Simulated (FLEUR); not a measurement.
## Energy of MgSe along an even scaling of the cell

System: MgSe (2 atoms in the cell).
Method: Kohn-Sham DFT of a periodic cell, PBEsol, all-electron, no spin polarisation (FLEUR MaX-R8.1 (later development tree)).

The 7 runs differ only in the geometry, by an even scaling of the cell at fixed fractional positions. The structure derives from an entry of the Crystallography Open Database.

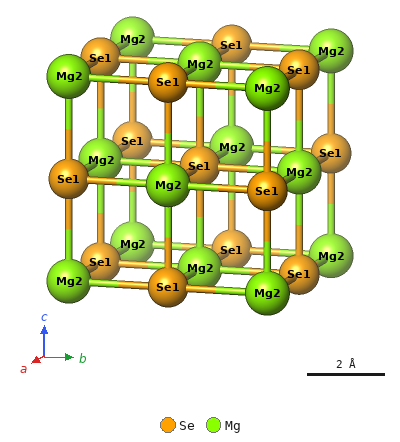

Figure 1. The structure of run 4 (ball-and-stick view of the cell 4 times as large as that of the calculation, set on its symmetry axes, seen slightly off an axis; atoms are numbered from 1 in the order of the input). An atom can appear more than once, as a periodic image.

**Input of run 4**
```
<?xml version="1.0" encoding="UTF-8" standalone="no"?>
<fleurInput fleurInputVersion="0.39">
   <comment>
      MgSe                                                                                                
   </comment>
   <calculationSetup>
      <cutoffs Kmax="4.52" Gmax="14.0" GmaxXC="14.0" numbands="0"/>
      <scfLoop itmax="60" minDistance="0.00001" maxIterBroyd="15" imix="Anderson" alpha="0.05" precondParam="0.0" spinf="2.0" sdNocoIR="T"/>
      <coreElectrons ctail="T" frcor="F" kcrel="0" coretail_lmax="0"/>
      <xcFunctional name="PBEs" relativisticCorrections="F"/>
      <magnetism jspins="1"/>
      <soc l_soc="F" theta="0.0" phi="0.0" spav="F"/>
      <expertModes spex="0" secvar="F"/>
      <geometryOptimization l_f="T" forcealpha="1.0" forcemix="BFGS" epsdisp="0.0005" epsforce="0.0002"/>
      <ldaU l_linMix="F" mixParam="0.05" spinf="1.0"/>
   </calculationSetup>
   <cell>
      <bzIntegration valenceElectrons="26.0" mode="hist" fermiSmearingEnergy="0.00183747">
         <kPointListSelection listName="default-1"/>
         <!-- k-points included here -->
         <xi:include xmlns:xi="http://www.w3.org/2001/XInclude" href="kpts.xml"> </xi:include>
      </bzIntegration>
      <!-- symmetry operations included here -->
      <xi:include xmlns:xi="http://www.w3.org/2001/XInclude" href="sym.xml"> </xi:include>
      <bulkLattice scale="1.0">
         <bravaisMatrix>
            <row-1>    0.0000000000000000     5.1504485525972994     5.1504485525972994</row-1>
            <row-2>    5.1504485525972994     0.0000000000000000     5.1504485525972994</row-2>
            <row-3>    5.1504485525972994     5.1504485525972994     0.0000000000000000</row-3>
         </bravaisMatrix>
      </bulkLattice>
   </cell>
   <atomSpecies>
      <species name="Selenium (Se)" element="Se" atomicNumber="34">
         <mtSphere radius="2.46" gridPoints="837" logIncrement="0.015"/>
         <atomicCutoffs lmax="10" lnonsphr="10"/>
         <electronConfig flipSpins="F">
            <coreConfig>(1s1/2) (2s1/2) (2p1/2) (2p3/2) (3s1/2) (3p1/2) (3p3/2)</coreConfig>
            <valenceConfig>(3d3/2) (3d5/2) (4s1/2) (4p1/2) (4p3/2)</valenceConfig>
            <stateOccupation state="(4p1/2)" spinUp="0.666667" spinDown="0.666667"/>
            <stateOccupation state="(4p3/2)" spinUp="1.333333" spinDown="1.333333"/>
         </electronConfig>
         <energyParameters s="4" p="4" d="4" f="4"/>
         <lo type="SCLO" l="2" n="3" eDeriv="0"/>
         <lo type="SCLO" l="0" n="4" eDeriv="2"/>
         <lo type="SCLO" l="1" n="4" eDeriv="2"/>
         <lo type="SCLO" l="3" n="4" eDeriv="2"/>
      </species>
      <species name="Magnesium (Mg)" element="Mg" atomicNumber="12">
         <mtSphere radius="2.17" gridPoints="741" logIncrement="0.015"/>
         <atomicCutoffs lmax="9" lnonsphr="9"/>
         <electronConfig flipSpins="F">
            <coreConfig>(1s1/2)</coreConfig>
            <valenceConfig>(2s1/2) (2p1/2) (2p3/2) (3s1/2)</valenceConfig>
         </electronConfig>
         <energyParameters s="3" p="2" d="3" f="4"/>
         <lo type="SCLO" l="0" n="2" eDeriv="0"/>
         <lo type="HELO" l="1" n="3" eDeriv="0"/>
         <lo type="HELO" l="1" n="3" eDeriv="1"/>
         <lo type="SCLO" l="2" n="3" eDeriv="2"/>
         <lo type="SCLO" l="3" n="4" eDeriv="2"/>
      </species>
   </atomSpecies>
   <atomGroups>
      <atomGroup species="Selenium (Se)">
         <relPos label="                   1">1.000/2.000 1.000/2.000 1.000/2.000</relPos>
         <force calculate="T" relaxXYZ="TTT"/>
      </atomGroup>
      <atomGroup species="Magnesium (Mg)">
         <relPos label="                   2">.0000000000 .0000000000 .0000000000</relPos>
         <force calculate="T" relaxXYZ="TTT"/>
      </atomGroup>
   </atomGroups>
   <output dos="F" band="F" slice="F">
      <checks vchk="F" cdinf="F"/>
      <bandDOS minEnergy="-.5*Htr" maxEnergy="0.5*Htr" sigma="0.015" storeEVData="T"/>
      <vacuumDOS vacdos="F" integ="F" star="F" nstars="0" locx1="0.0" locy1="0.0" locx2="0.0" locy2="0.0" nstm="0" tworkf="0.0"/>
      <unfoldingBand unfoldBand="F" supercellX="1" supercellY="1" supercellZ="1"/>
      <plotting iplot="0" polar="F">
         <plot TwoD="T" vec1="  1.0  0.0  0.0" vec2="  0.0  1.0  0.0" vec3="  0.0  0.0  1.0" zero="  0.0  0.0  0.0" file="plot"/>
      </plotting>
      <chargeDensitySlicing numkpt="0" minEigenval="0.0" maxEigenval="0.0" nnne="0" pallst="F"/>
      <specialOutput eonly="F"/>
      <moessbauerParams electricFieldGradient="T" isomerShift="T" coreHyperfine="T" valenceHyperfine="T"/>
      <magneticCircularDichroism mcd="F" energyLo="-10.0" energyUp="0.0"/>
   </output>
  <!-- We include the file relax.xml here to enable relaxations (see documentation) -->
  <xi:include xmlns:xi="http://www.w3.org/2001/XInclude" href="relax.xml"> <xi:fallback/> </xi:include>
</fleurInput>
```

Command:
```bash
inpgen -f crystal.txt -profile fastHighL; fleur_MPI
```

Run 6 has the same physical settings and fractional positions; its lattice vectors (Å) are:
```
   0.000000    2.761366    2.761366
   2.761366    0.000000    2.761366
   2.761366    2.761366    0.000000
```

**Results, with one run withheld**

```csv
run,volume per atom (Å³),"free energy per atom, from the lowest run given (meV)",gap on the mesh (eV)
1,19.031,15.91,1.87
2,19.436,6.72,1.84
3,19.841,1.55,1.81
4,20.246,0.00,1.77
5,20.651,1.71,1.74
6,21.056,?,?
7,21.461,13.70,1.68
```

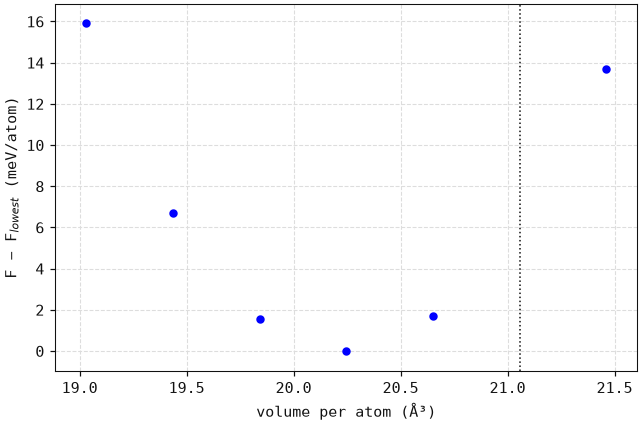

Figure 2. Free energy per atom of the runs given; the dotted line marks run 6.

Estimate the energy of run 6 from the others.

A cubic polynomial in V^(−2/3) (the Birch–Murnaghan form), fitted to the 6 runs given, misses them by under 0.01 meV per atom. With x = V^(−2/3) − 0.13534 Å⁻², it reads F = 0.20596 + 654.77 x + 5.075e+05 x² + 2.4138e+05 x³ (meV per atom). At run 6 it gives 6.37 meV per atom, and the run itself gives 6.37. The fit has its minimum at 20.229 Å³ per atom, where V d²F/dV² gives 64.8 GPa: the bulk modulus at this level, since symmetry fixes the shape and the positions. The gap on the mesh goes, without turning, from 1.87 eV in run 1 to 1.68 eV in run 7; run 6 has 1.71 eV. These are gaps of this functional on this mesh, which can miss the band edges; they aren't the measured gap.

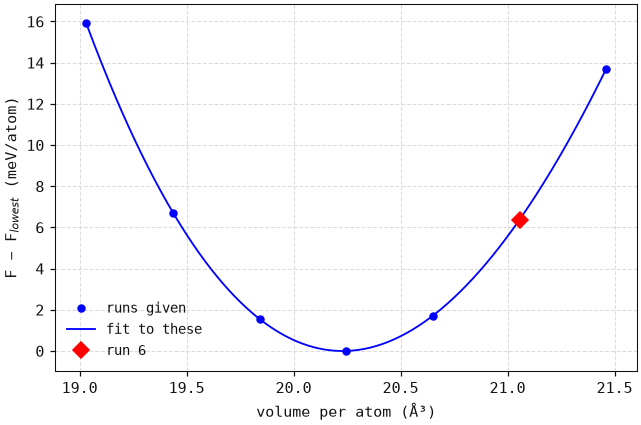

Figure 3. The fit and the withheld run.

**Output (run 6)**
```
Welcome to FLEUR        (www.flapw.de)
      MaX-Release 8.1          (www.max-centre.eu)

 ========== k-point set info ==========
 Selected k-point list: default-1
 k-point list type: mesh
 8 x 8 x 8
 Number of k points: 29

 ------------Calculation Setup---------------------------
 Number of MPI-tasks      :            1
 Number of PE/node        :            1
 Number of OMP-threads    :            1
 Most efficient MPI parallelization for:
           1          29
 Additional eigenvalue parallelization possible
 Number of basis functions:          529
 Approximate size of matrices (H+S) per k-point:         0.004 GB
 --------------------------------------------------------

 Iteration:     1   Distance:       5.34902243 me/bohr^3

 Iteration:     2   Distance:       4.89155972 me/bohr^3

 Iteration:     3   Distance:       2.31918803 me/bohr^3

 Iteration:     4   Distance:       0.94293004 me/bohr^3

 Iteration:     5   Distance:       0.93412656 me/bohr^3

 Iteration:     6   Distance:       0.12127168 me/bohr^3

 Iteration:     7   Distance:       0.11665365 me/bohr^3

 Iteration:     8   Distance:       0.02315508 me/bohr^3

 Iteration:     9   Distance:       0.00562313 me/bohr^3

 Iteration:    10   Distance:       0.00319524 me/bohr^3

 Iteration:    11   Distance:       0.00043533 me/bohr^3

 Iteration:    12   Distance:       0.00039260 me/bohr^3

 Iteration:    13   Distance:       0.00001452 me/bohr^3

 Iteration:    14   Distance:       0.00000405 me/bohr^3

 ********************************************************************
 Run finished successfully
 Stop message:
   all done
 ********************************************************************
```

Wall time of the runs with 2 atoms in the input: PBEsol equation of state (6 runs), 36 to 41 s each; PBEsol single point, 61 s. They ran on one thread of AMD EPYC 7R43 (Zen 3). The times give a sense of scale, and aren't a controlled comparison. The hosts were shared with other jobs, which can slow a run.
